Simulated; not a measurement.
Geometry relaxation, with input and output: B₁₉N₁₈ (part 4 of 4)

B₁₉N₁₈ (defect cell, 37 atoms in the cell); DFT PBE, scalar-relativistic, plane waves, PAW, spin-polarised; cutoff 420 eV, 2×2×2 k-mesh, Gaussian smearing of 0.01 eV, collinear spins. The structure derives from a Materials Project entry. It belongs to a series of runs on one base structure; here: B interstitial, charge +0, atoms relaxed at the host's cell.

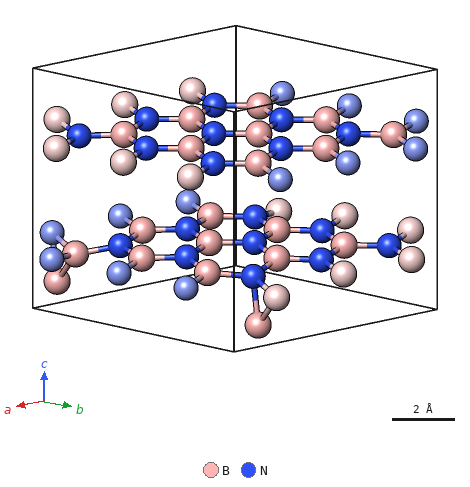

**Figure 1.** The geometry at step 17 of the log (ball-and-stick view of the cell of the calculation, seen at an oblique angle; neighbours outside the cell are drawn fainter).

### Trajectory as extended XYZ, continued
```
37
Lattice="3.7683 -6.5268 0.0000 -7.5365 0.0000 0.0000 0.0000 0.0000 -8.3432" Properties=species:S:1:pos:R:3:forces:R:3 step=12 energy=-9913.85599
B    -2.2626   -2.6611   -6.0515   -0.1038   0.0342  -0.0079
B    -3.5194   -0.4844   -6.0417    0.0360  -0.0281  -0.0034
B    -1.0087   -4.8363   -6.0331   -0.0312  -0.0577   0.0068
B     0.2462   -2.6601   -6.0446    0.0334   0.0219   0.0023
B    -1.0076   -0.4832   -6.0103   -0.0289   0.1128  -0.0099
B     1.5045   -4.8371   -6.0043    0.0849  -0.0681   0.0003
B    -4.7777   -2.6614   -6.0474    0.0645  -0.0295  -0.0046
B    -6.0342   -0.4843   -6.0304   -0.0162   0.0425  -0.0171
B    -3.5211   -4.8389   -6.0130   -0.0831  -0.0397  -0.0306
B    -1.4692   -3.9188   -2.3319   -0.0353   0.0362   0.0108
B    -2.7296   -1.7425   -2.3118   -0.0890  -0.0975  -0.0168
B    -0.2160   -6.0947   -2.2668   -0.0223  -0.0042   0.0098
B     1.0270   -3.9286   -2.2763   -0.0483  -0.1146   0.0105
B    -0.2296   -1.7458   -2.3037   -0.1739  -0.1458  -0.0465
B     2.2440   -6.1295   -2.0056    0.3031   0.2845   0.0702
B    -3.9826   -3.8825   -2.3270    0.0049   0.1339   0.0140
B    -5.2437   -1.7456   -2.2751    0.1627  -0.0141   0.0030
B    -2.6867   -6.1066   -2.2674    0.1226  -0.0150  -0.2217
N    -2.7278   -3.1957   -2.3530   -0.1129   0.0559  -0.0211
N    -3.9911   -1.0216   -2.2647   -0.0969  -0.1107  -0.0111
N    -1.4640   -5.3649   -2.3074   -0.1055  -0.1273  -0.0683
N    -0.2196   -3.1946   -2.3288    0.0138   0.1004   0.0102
N    -1.4853   -1.0377   -2.2919    0.0985  -0.1482   0.0201
N     1.0134   -5.3660   -2.2122    0.1168   0.0822   0.0151
N    -5.2479   -3.1993   -2.2846    0.2044   0.0731   0.0154
N    -6.5014   -1.0229   -2.2754    0.0706   0.1921   0.0657
N    -3.9676   -5.3586   -2.2526   -0.0958  -0.1877   0.1647
N    -1.0088   -3.3862   -6.0486    0.0316  -0.0088   0.0004
N    -2.2619   -1.2109   -6.0429   -0.1202   0.0137   0.0173
N     0.2476   -5.5605   -6.0268   -0.0194  -0.0509  -0.0067
N     1.5023   -3.3865   -6.0380    0.0134   0.0465   0.0063
N     0.2463   -1.2103   -6.0262    0.0614  -0.0235   0.0099
N     2.7588   -5.5603   -5.9425   -0.0499  -0.0122   0.0256
N    -3.5198   -3.3878   -6.0443   -0.0497   0.1012   0.0167
N    -4.7775   -1.2103   -6.0500    0.0252  -0.0044   0.0046
N    -2.2640   -5.5607   -6.0047    0.0579  -0.0609   0.0000
B    -0.3568    0.8244   -0.6836   -0.2235   0.0173  -0.0340
37
Lattice="3.7683 -6.5268 0.0000 -7.5365 0.0000 0.0000 0.0000 0.0000 -8.3432" Properties=species:S:1:pos:R:3:forces:R:3 step=17 energy=-9913.93066
B    -2.4608   -2.7270   -6.0123   -0.0082  -0.0229  -0.0436
B    -3.7159   -0.5520   -6.0099    0.0162   0.0171  -0.0020
B    -1.2047   -4.9041   -6.0003   -0.0013   0.0094  -0.0261
B     0.0519   -2.7267   -6.0181    0.0016  -0.0019  -0.0073
B    -1.2046   -0.5485   -5.9808   -0.0008   0.0147  -0.0048
B     1.3100   -4.9048   -5.9794    0.0112  -0.0047  -0.0082
B    -4.9719   -2.7277   -6.0155   -0.0052  -0.0385  -0.0060
B    -6.2289   -0.5505   -6.0031   -0.0270   0.0015   0.0076
B    -3.7182   -4.9059   -5.9923   -0.0425  -0.0068  -0.0199
B    -1.2795   -3.8620   -2.3830    0.0090  -0.0252   0.0352
B    -2.5357   -1.6853   -2.3451   -0.0140  -0.0249   0.0288
B    -0.0217   -6.0389   -2.3342   -0.0323   0.0173   0.0138
B     1.2199   -3.8743   -2.3147   -0.0079  -0.0138   0.0269
B    -0.0402   -1.6924   -2.3235   -0.0037  -0.0180   0.0206
B     2.4382   -6.0706   -1.9985   -0.0622  -0.0204   0.0164
B    -3.7868   -3.8220   -2.3338    0.0226   0.0484   0.0265
B    -5.0476   -1.6876   -2.3101    0.0027   0.0118   0.0093
B    -2.4968   -6.0553   -2.3376    0.0468   0.0431   0.0660
N    -2.5356   -3.1363   -2.3914   -0.0296   0.0109  -0.0449
N    -3.7988   -0.9658   -2.3132    0.0011  -0.0089  -0.0138
N    -1.2779   -5.3134   -2.3858    0.0101  -0.0193  -0.0595
N    -0.0276   -3.1400   -2.3615    0.0089   0.0086  -0.0422
N    -1.2889   -0.9845   -2.2912    0.0087   0.0142  -0.0005
N     1.2088   -5.3097   -2.2705    0.0290   0.0020   0.0002
N    -5.0509   -3.1410   -2.2994    0.0073   0.0182  -0.0182
N    -6.3085   -0.9630   -2.3017    0.0227  -0.0259  -0.0373
N    -3.7682   -5.2999   -2.2042    0.0675   0.0207  -0.0595
N    -1.2041   -3.4526   -6.0177   -0.0094  -0.0094   0.0306
N    -2.4603   -1.2772   -6.0062   -0.0040   0.0108   0.0134
N     0.0518   -5.6284   -5.9999   -0.0035  -0.0143   0.0085
N     1.3077   -3.4527   -6.0121    0.0134   0.0002   0.0158
N     0.0514   -1.2766   -6.0040    0.0108   0.0153   0.0044
N     2.5619   -5.6281   -5.9228    0.0032  -0.0057  -0.0011
N    -3.7165   -3.4527   -6.0035   -0.0026   0.0105   0.0142
N    -4.9725   -1.2771   -6.0201   -0.0081   0.0050   0.0088
N    -2.4590   -5.6285   -5.9708    0.0125  -0.0216   0.0109
B    -0.3114    1.0116   -0.6520   -0.0428   0.0025   0.0368
37
Lattice="3.7683 -6.5268 0.0000 -7.5365 0.0000 0.0000 0.0000 0.0000 -8.3432" Properties=species:S:1:pos:R:3:forces:R:3 step=23 energy=-9913.95245
B    -2.5958   -2.9786   -6.0058    0.0026  -0.0017   0.0038
B    -3.8503   -0.8026   -6.0092    0.0013   0.0053  -0.0069
B    -1.3394   -5.1548   -6.0047    0.0007  -0.0012   0.0033
B    -0.0821   -2.9781   -6.0200   -0.0003  -0.0010  -0.0067
B    -1.3388   -0.7996   -5.9971    0.0024   0.0028   0.0081
B     1.1762   -5.1556   -5.9965    0.0007  -0.0020   0.0009
B    -5.1060   -2.9793   -6.0031   -0.0006  -0.0023   0.0018
B    -6.3633   -0.8016   -6.0021   -0.0024   0.0032   0.0038
B    -3.8528   -5.1552   -6.0051   -0.0046  -0.0062  -0.0155
B    -1.1501   -3.6260   -2.3847   -0.0010  -0.0022   0.0018
B    -2.4067   -1.4493   -2.3400    0.0035  -0.0023   0.0011
B     0.1066   -5.8029   -2.3397    0.0002   0.0088   0.0026
B     1.3489   -3.6378   -2.3183   -0.0047  -0.0056   0.0029
B     0.0892   -1.4558   -2.3176   -0.0058  -0.0037  -0.0007
B     2.5634   -5.8333   -1.9923   -0.0077  -0.0031   0.0087
B    -3.6570   -3.5843   -2.3272    0.0031  -0.0019  -0.0015
B    -4.9186   -1.4507   -2.3094   -0.0030   0.0019   0.0032
B    -2.3675   -5.8181   -2.3268   -0.0025   0.0093   0.0044
N    -2.4065   -2.8994   -2.3924    0.0000  -0.0003  -0.0049
N    -3.6697   -0.7296   -2.3135   -0.0042  -0.0027  -0.0036
N    -1.1492   -5.0774   -2.3907    0.0009  -0.0007  -0.0124
N     0.1016   -2.9033   -2.3667   -0.0038  -0.0020  -0.0062
N    -1.1597   -0.7478   -2.2795    0.0033  -0.0038   0.0034
N     1.3376   -5.0735   -2.2802   -0.0013   0.0041   0.0023
N    -4.9219   -2.9042   -2.2986    0.0014   0.0064   0.0002
N    -6.1790   -0.7266   -2.2978    0.0045  -0.0036  -0.0016
N    -3.6374   -5.0620   -2.1874    0.0166   0.0089   0.0050
N    -1.3386   -3.7036   -6.0161   -0.0014   0.0020   0.0023
N    -2.5947   -1.5280   -6.0091    0.0026   0.0008   0.0002
N    -0.0825   -5.8792   -6.0081    0.0019  -0.0022   0.0004
N     1.1738   -3.7037   -6.0126    0.0026  -0.0002   0.0036
N    -0.0825   -1.5277   -6.0119   -0.0013   0.0039  -0.0013
N     2.4280   -5.8801   -5.9608   -0.0014  -0.0048   0.0081
N    -3.8509   -3.7021   -5.9770    0.0026   0.0020  -0.0016
N    -5.1069   -1.5280   -6.0091   -0.0005   0.0001   0.0007
N    -2.5933   -5.8800   -5.9747    0.0017  -0.0020   0.0012
B    -0.2161    1.2686   -0.6347   -0.0059  -0.0040  -0.0109
```

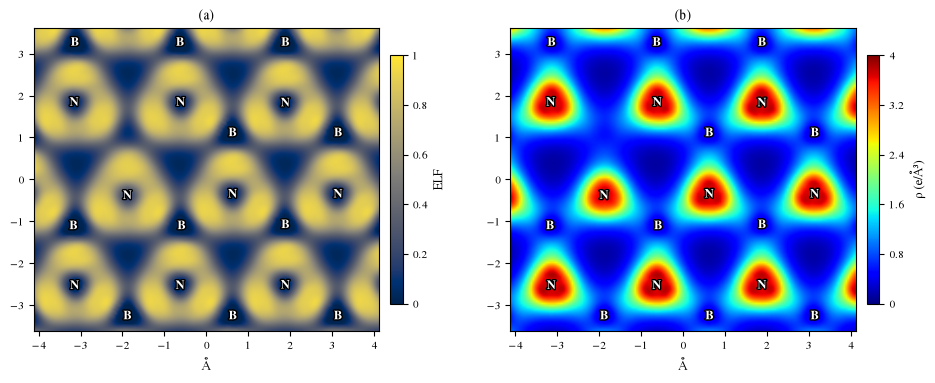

**Figure 2.** (a) electron localisation function; (b) valence electron density on the (001) plane of the calculation cell. The section cuts through B and N sites. B–N (1.43 Å): the density is about 1.9 e/Å³ at the midpoint; the ELF peaks at about 0.90 between the atoms (a shared but strongly polarised pair). Away from the nuclei the density in this plane falls to 0.12 e/Å³ at its lowest. The plotted fields are those of the smooth pseudo-waves, so they aren't physical inside the PAW spheres.

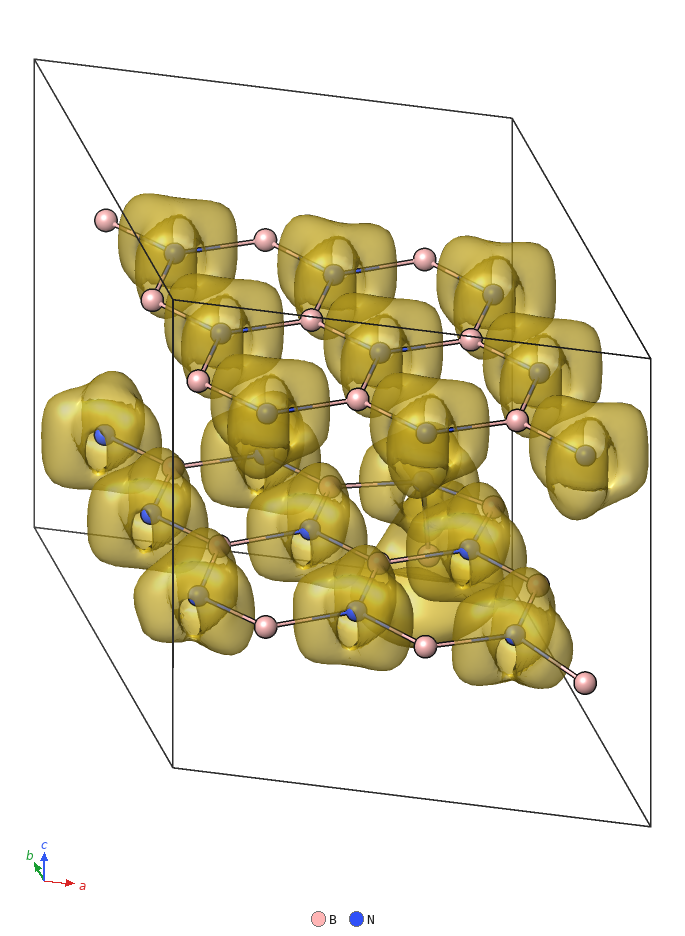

**Figure 3.** Isosurface of the ELF at 0.75 (yellow), seen at an oblique angle. Only the valence region is drawn (cores and ρ < 0.01 e/Å³ removed). Sticks mark near contacts. The outline is the calculation cell. Profiles from the grid: B–N (1.43 Å): the ELF peaks at about 0.90 between the atoms (a polar covalent bond). B–B (1.78 Å): the ELF peaks at about 0.80 between the atoms (localised, shared-pair bonding).

The run was set up as follows.

### The input
```yaml
crystal:
  lattice:
    - [3.7682717313, -6.5268380953, 0.0]
    - [-7.5365434625, 0.0, 0.0]
    - [0.0, 0.0, -8.3431560662]
  atoms:
    - { symbol: B, position: [0.4444444444, 0.5555555556, 0.75] }
    - { symbol: B, position: [0.1111111111, 0.5555555556, 0.75] }
    - { symbol: B, position: [0.7777777778, 0.5555555556, 0.75] }
    - { symbol: B, position: [0.4444444444, 0.2222222222, 0.75] }
    - { symbol: B, position: [0.1078079338, 0.2267657397, 0.7399799203], spin: 0.077 }
    - { symbol: B, position: [0.7777777778, 0.2222222222, 0.75] }
    - { symbol: B, position: [0.4444444444, 0.8888888889, 0.75] }
    - { symbol: B, position: [0.1131405764, 0.8834435189, 0.7459874901], spin: 0.077 }
    - { symbol: B, position: [0.7715401478, 0.8681720083, 0.7542849037], spin: 0.077 }
    - { symbol: B, position: [0.5555555556, 0.4444444444, 0.25] }
    - { symbol: B, position: [0.2222222222, 0.4444444444, 0.25] }
    - { symbol: B, position: [0.8888888889, 0.4444444444, 0.25] }
    - { symbol: B, position: [0.5555555556, 0.1111111111, 0.25] }
    - { symbol: B, position: [0.2263830207, 0.1003098269, 0.2516720659], spin: 0.077 }
    - { symbol: B, position: [0.8884921598, 0.1067717383, 0.2506422348], spin: 0.077 }
    - { symbol: B, position: [0.5555555556, 0.7777777778, 0.25] }
    - { symbol: B, position: [0.2222222222, 0.7777777778, 0.25] }
    - { symbol: B, position: [0.8873290314, 0.7885683142, 0.2441354804], spin: 0.077 }
    - { symbol: "N", position: [0.4444444444, 0.5555555556, 0.25] }
    - { symbol: "N", position: [0.1111111111, 0.5555555556, 0.25] }
    - { symbol: "N", position: [0.7777777778, 0.5555555556, 0.25] }
    - { symbol: "N", position: [0.4444444444, 0.2222222222, 0.25] }
    - { symbol: "N", position: [0.1333155623, 0.2382167871, 0.2526646879], spin: 0.077 }
    - { symbol: "N", position: [0.7777777778, 0.2222222222, 0.25] }
    - { symbol: "N", position: [0.4444444444, 0.8888888889, 0.25] }
    - { symbol: "N", position: [0.1144699117, 0.8908449171, 0.2394139716], spin: 0.077 }
    - { symbol: "N", position: [0.7758147797, 0.8850731864, 0.2510247535], spin: 0.077 }
    - { symbol: "N", position: [0.5555555556, 0.4444444444, 0.75] }
    - { symbol: "N", position: [0.2222222222, 0.4444444444, 0.75] }
    - { symbol: "N", position: [0.8888888889, 0.4444444444, 0.75] }
    - { symbol: "N", position: [0.5555555556, 0.1111111111, 0.75] }
    - { symbol: "N", position: [0.2232453574, 0.1151882251, 0.7572827106], spin: 0.077 }
    - { symbol: "N", position: [0.8888525681, 0.1090262902, 0.7550561265], spin: 0.077 }
    - { symbol: "N", position: [0.5555555556, 0.7777777778, 0.75] }
    - { symbol: "N", position: [0.2222222222, 0.7777777778, 0.75] }
    - { symbol: "N", position: [0.8953237482, 0.7786685109, 0.7487625534], spin: 0.077 }
    - { symbol: B, position: [8.74002e-05, 0.0036734203, 0.0022968282], spin: 0.077 }
  host:
    lattice:
      - [2.5121811542, 0.0, 0.0]
      - [-1.2560905771, 2.1756126984, 0.0]
      - [0.0, 0.0, 8.3431560662]
    atoms:
      - { symbol: B, position: [0.3333333333, 0.6666666667, 0.25] }
      - { symbol: B, position: [0.6666666667, 0.3333333333, 0.75] }
      - { symbol: "N", position: [0.3333333333, 0.6666666667, 0.75] }
      - { symbol: "N", position: [0.6666666667, 0.3333333333, 0.25] }
basis:
  ecutwfc: 420
  xc_grid: 2
kpoints:
  mp_grid: { grid: [2, 2, 2], shift: [0.0, 0.0, 0.0] }
hamiltonian:
  xc: pbe
scf:
  occupations: { method: gaussian, width: 0.01 }
output:
  forces: true
  stress: false
  eigenvalues: true
  populations: true
  charged_corrections:
    defect_position: [0.0, 0.0, 0.0]
    epsilon: [[5.4678, 0.0, 0.0], [0.0, 5.4678, 0.0], [0.0, 0.0, 2.1413]]
  write_density: true
  write_potential: true
  elf: true
  volumetric_format: npy
magnetization:
  spin_polarized: true
relax:
  adjacent_minimum: "off"
  f_tol: 0.025
  max_steps: 45
```

Launch command:
```bash
dft run input.yaml --threads 4 --pin off --max-ram 10240MiB --backend cpu --events-out ev --progress --plain --runs-dir out
```

### Key numbers

| quantity | value |
| --- | --- |
| outcome | converged |
| electrons treated | 147 |
| free energy | −9913.9524 eV |
| Fermi energy | 5.006 eV |
| gap on the k-point mesh | 1.07 eV |
| net moment of the cell | 1.00 μB |
| integrated absolute moment | 1.08 μB |
| final volume | 410.40 Å³ |
| largest force (length of the vector) at the end | 0.020 eV/Å |
| hardware | 4 threads of Arm Neoverse V2, 24 GiB of memory available, shared host |
| wall time | 8.2 min (CPU time 32 min) |
| peak memory | 1.7 GiB |
